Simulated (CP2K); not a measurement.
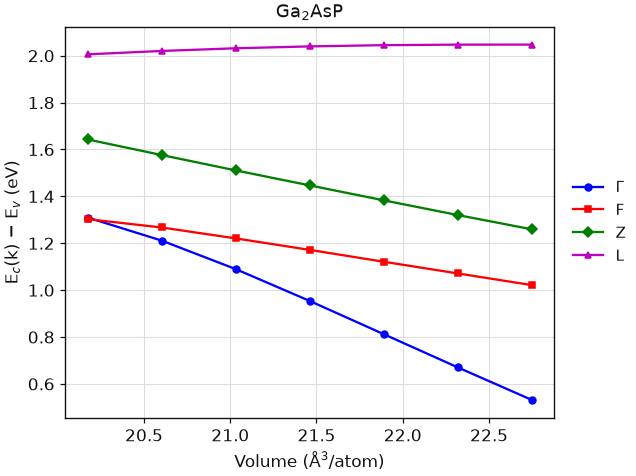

Lowest conduction level at each named k point, counted from the valence-band top at Γ. In reduced coordinates of the cell that was run, F is (0.5, 0.5, 0), Z is (0.5, 0.5, 0.5) and L is (0.5, 0, 0).

System: Ga2AsP, space group R3m, 4 atoms in the primitive cell. The cell is scaled at fixed shape and fractional positions. At 21.46 Å³/atom, a = 3.930 Å, c = 19.252 Å (hexagonal axes). Computed with CP2K 2026.2: PBE, POTENTIAL_UZH As GTH-PBE-q5, Ga GTH-PBE-q13, P GTH-PBE-q5; TZVP-MOLOPT-PBE-GTH basis, no spin polarisation, no spin-orbit coupling, 8×8×8 k mesh.

How does each level move from 20.17 Å³/atom to 22.75 Å³/atom?

Γ falls by 0.78 eV, F falls by 0.28 eV, Z falls by 0.38 eV and L rises by 0.04 eV.

What are the deformation potentials dE/d ln V?

Straight lines against ln V have slopes of −6.6 eV at Γ, −2.4 eV at F, −3.2 eV at Z and +0.3 eV at L. The points bend away from straight lines by up to 0.03 eV, so these are means over the range.

The values:
| volume | Γ (eV) | F (eV) | Z (eV) | L (eV) |
| --- | --- | --- | --- | --- |
| 20.17 Å³/atom | 1.31 | 1.30 | 1.64 | 2.01 |
| 20.60 Å³/atom | 1.21 | 1.27 | 1.58 | 2.02 |
| 21.03 Å³/atom | 1.09 | 1.22 | 1.51 | 2.03 |
| 21.46 Å³/atom | 0.95 | 1.17 | 1.45 | 2.04 |
| 21.89 Å³/atom | 0.81 | 1.12 | 1.38 | 2.04 |
| 22.32 Å³/atom | 0.67 | 1.07 | 1.32 | 2.05 |
| 22.75 Å³/atom | 0.53 | 1.02 | 1.26 | 2.05 |

The basis of atomic orbitals isn't converged, which shifts gaps and empty levels. Spin-orbit coupling is left out, which matters for As. LDA, GGA and most meta-GGA functionals understate gaps. The cell comes from a database of computed structures, and whether it is the stable form of this composition wasn't checked.

Run times: 7 timed runs behind this (PBE single point; inputs of 4 atoms) took 3.3 to 4.7 min of wall time each (median 4 min), on one thread of Intel Xeon Platinum 8375C (Ice Lake). Launch command of the longest: `OMP_NUM_THREADS=1 cp2k.psmp -i ga2asp_scf.inp -o ga2asp_scf.out`. The hosts were shared with other jobs.
